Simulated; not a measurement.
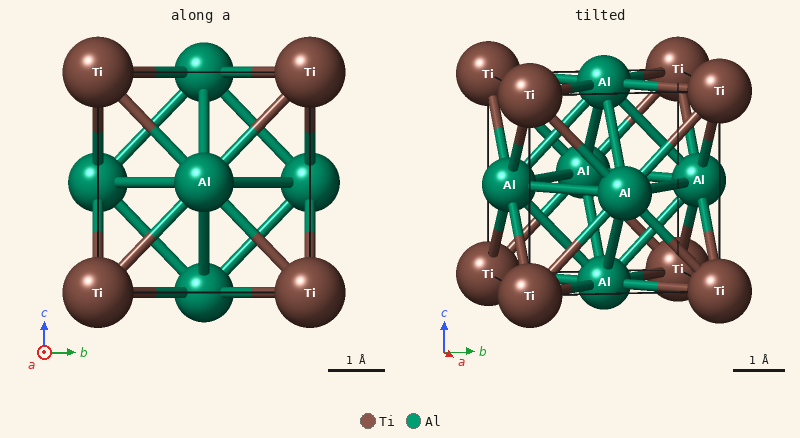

Shown here is a ball-and-stick view of the crystal, taken along the a axis and slightly off an axis. The parallelepiped is the simulation cell.

Input used:
```yaml
crystal:
  lattice:
    - [3.9483448106, 0.0, 0.0]
    - [0.0, 3.8002818802, 0.0]
    - [0.0, 0.0, 3.9483448106]
  atoms:
    - { symbol: Ti, position: [0.0, 0.0, 0.0] }
    - { symbol: Al, position: [0.5, 0.5, 0.0] }
    - { symbol: Al, position: [0.5, 0.0, 0.5] }
    - { symbol: Al, position: [0.0, 0.5, 0.5] }
basis:
  ecutwfc: 420
kpoints:
  mp_grid: { grid: [12, 12, 12] }
hamiltonian:
  xc: pbesol
scf:
  occupations: { method: gaussian, width: 0.15 }
output:
  forces: true
  stress: true
  eigenvalues: true
```
Run as:
```sh
dft run input.yaml --threads 1 --pin off --max-ram 2560MiB --backend cpu --events-out ev --progress --plain --runs-dir out
```

The numbers come from DFT PBEsol, scalar-relativistic, plane waves, PAW, using an energy cutoff of 420 eV, a 12×12×12 sampling of the Brillouin zone, Gaussian smearing of 0.15 eV, no spin polarisation.

> Is it conducting or gapped at this level?

No gap: in this calculation bands cross the Fermi level.

> Would the cell expand or shrink if it could?

The computed pressure is 4.8 GPa (compressed: it would expand). The stress isn't hydrostatic: its largest component is 8.2 GPa in size.

The model was built from a structure listed in the Materials Project. The cell was then strained or its atoms displaced on purpose. The program was used for an electronic-structure calculation on it.

At this level of theory the run's own cell isn't at rest (compressed, at 5 GPa), so its distances can differ from those at equilibrium, the more so the softer the solid.

The PBEsol single point behind this (4 atoms in its input) needed 4.6 s of wall time on one thread of Intel Xeon 6975P-C (Granite Rapids), with a peak memory of 0.46 GiB. The host was shared, and the program was a development build.
